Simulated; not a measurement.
Start from this file.

```
Al Ga N
1.0
     5.14559    0.00000    0.00000
     0.00000    3.16708    0.00000
    -0.00372    0.00000    5.48365
Al Ga N
1 3 4
Cartesian
  0.0001 1.5835 3.6593
  2.5671 1.5835 1.8378
  2.5653 0.0000 4.5587
  5.1445 0.0000 0.9116
  0.6123 1.5835 1.8716
  0.5981 0.0000 4.5255
  3.1909 0.0000 0.9111
  3.2526 1.5835 3.6591
```

Say what kind of structure these coordinates give.

Composition: AlGa₃N₄. The space group is Pm (No. 6); the lattice is primitive monoclinic. In the cell are 1 Al, 3 Ga, 4 N, which makes 1 formula unit. Al is surrounded by four N in a tetrahedral arrangement at 1.89 to 1.90 Å. Each Ga atom is coordinated by four N in a tetrahedral arrangement at 1.94 to 1.97 Å. The bonds build a three-dimensional framework.

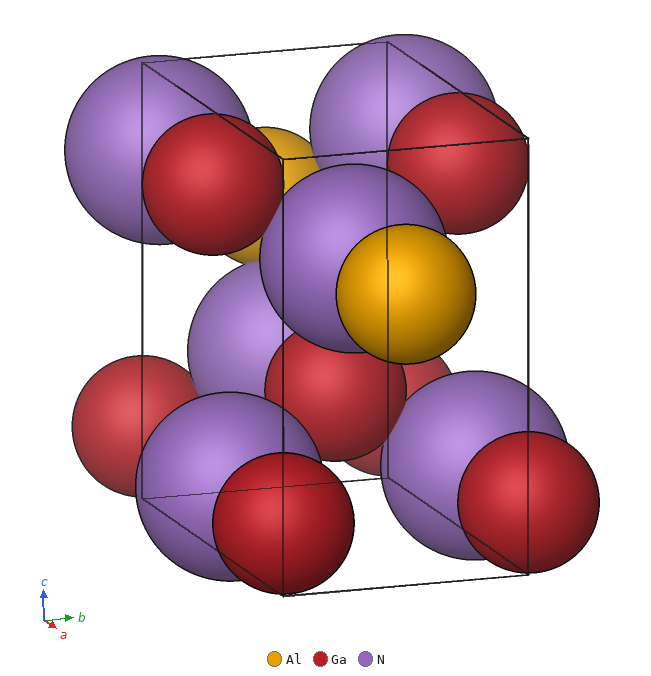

We look at a space-filling model of the crystal slightly off an axis. Atoms at the boundary of the conventional unit cell (the box) are drawn once for each face, edge or corner they touch. Colours: aluminium orange, gallium red, nitrogen purple.

The model was built from a structure listed in the Materials Project. Earlier steps of the study may have refined or changed the cell and positions. It went into a calculation with the program.

At this level of theory the cell isn't at rest (compressed, at 5 GPa), so its distances can differ from those at equilibrium, the more so the softer the solid.

A run of the PBE single point behind this (8 atoms in its input) took 26 s of wall time on 2 threads of Intel Xeon at 2.7 GHz, with a peak memory of 0.55 GiB. Launch command: `dft run input.yaml --threads 2 --pin off --max-ram 5120MiB --backend cpu --events-out ev --progress --plain --runs-dir out`. The host was shared with other jobs. The program was a development build.
